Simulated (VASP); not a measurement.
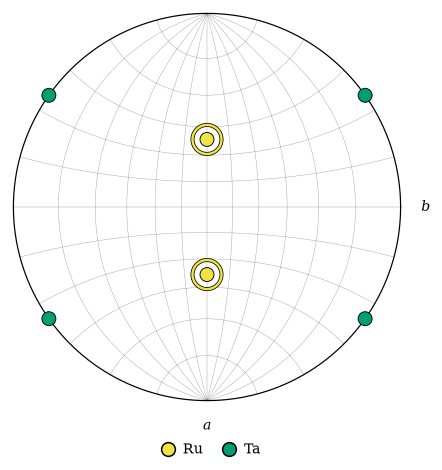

For TaRu, a cell listed in the Materials Project, as set up for an electronic-structure calculation: directions from one tantalum atom at (1/2, 0, 1/2) to its bonded neighbours, in stereographic projection down c (filled: above the plane of the page or in it, open: below). The drawing is computed from the coordinates (standard cell, symmetry found to 0.002 Å).

Neighbours are counted up to 2.98 Å for Ru, 3.04 Å for Ta.

```cif
data_structure
_symmetry_space_group_name_H-M 'P 1'
_symmetry_Int_Tables_number 1
_cell_length_a 3.3082
_cell_length_b 4.6832
_cell_length_c 4.1624
_cell_angle_alpha 90.000
_cell_angle_beta 90.000
_cell_angle_gamma 90.000
_cell_volume 64.49
loop_
_atom_site_label
_atom_site_type_symbol
_atom_site_fract_x
_atom_site_fract_y
_atom_site_fract_z
_atom_site_occupancy
Ta1 Ta 0.50000 0.00000 0.50000 1
Ru1 Ru 0.00000 0.00000 0.00000 1
Ta2 Ta 0.00000 0.50000 0.50000 1
Ru2 Ru 0.50000 0.50000 0.00000 1
```

> How many neighbours are there, and at what angles?

8: 4 Ru at 2.66 Å, 4 Ta at 2.87 Å. Angles between bonds: 69° (8×), 70° (2×), 77° (2×), 103° (2×), 110° (2×), 111° (8×), 180° (4×).

> What is the site's symmetry in the crystal?

Point group mmm (D2h), order 8: three twofold axes, three mirror planes, an inversion centre. In Cmmm (No. 65) this is Wyckoff position 2c.

Timing: the PBE single point behind this (2 atoms in its input) took 53 s (wall time) on one MPI rank of Intel Xeon Platinum 8488C (Sapphire Rapids). Command: `mpirun -np 1 vasp_std > vasp.out`. The host was shared with other jobs.
